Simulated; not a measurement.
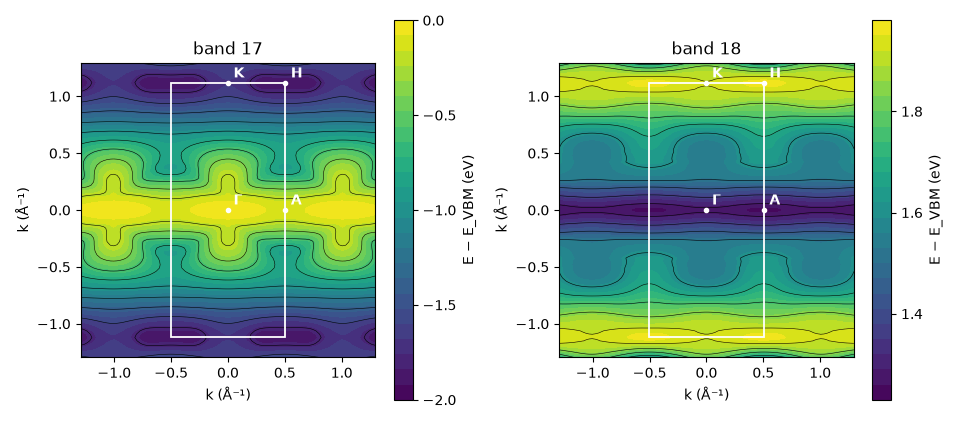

Two bands of ZrSeS (space group P3m1, No. 156) over the plane through Γ, A and K: the highest mostly filled and the lowest mostly empty one.

The calculation used DFT PBE, scalar-relativistic, plane waves, PAW; levels and slopes on a dense k mesh at the converged density. No spin polarisation. Mesh 24×24×14, interpolated with the band slopes. Cell and positions as given, without relaxation. The cell comes from a database of computed structures, not from a measurement.

**Give both levels and their distance at the named points.**

```
point  lower band (eV)  upper band (eV)  distance (eV)
    Γ             0.00             1.27           1.27
    A            −0.10             1.25           1.35
    K            −1.69             1.92           3.61
    H            −1.90             1.97           3.86
```

**Where are the band edges of the whole zone?**

The valence band has one maximum at Γ, two bands meeting there, with masses of 0.15 and 0.34 mₑ along x, 0.15 and 0.34 mₑ along y and 3.95 mₑ along z; the conduction band has three equivalent minima at L, principal masses 0.28, 1.04 and 3.13 mₑ. The gap is indirect, 0.69 eV at this level of theory (semilocal functionals give gaps that are too small, and can reorder valleys that lie close).

Spin-orbit coupling, left out here, can change the gap, its kind, the place of the band edges and the masses, since the compound holds Zr and Se.

Time and hardware: a run of the calculation behind this (3 atoms in its input) took 2 min of wall time on one thread of Intel Xeon Platinum 8259CL (Skylake/Cascade Lake), with a peak memory of 0.93 GiB. The command was `dft run input.yaml --threads 1 --pin off --max-ram 3072MiB --backend cpu --events-out ev --progress --plain --runs-dir out`. The host was shared, so the time is rough. The program was a development build.
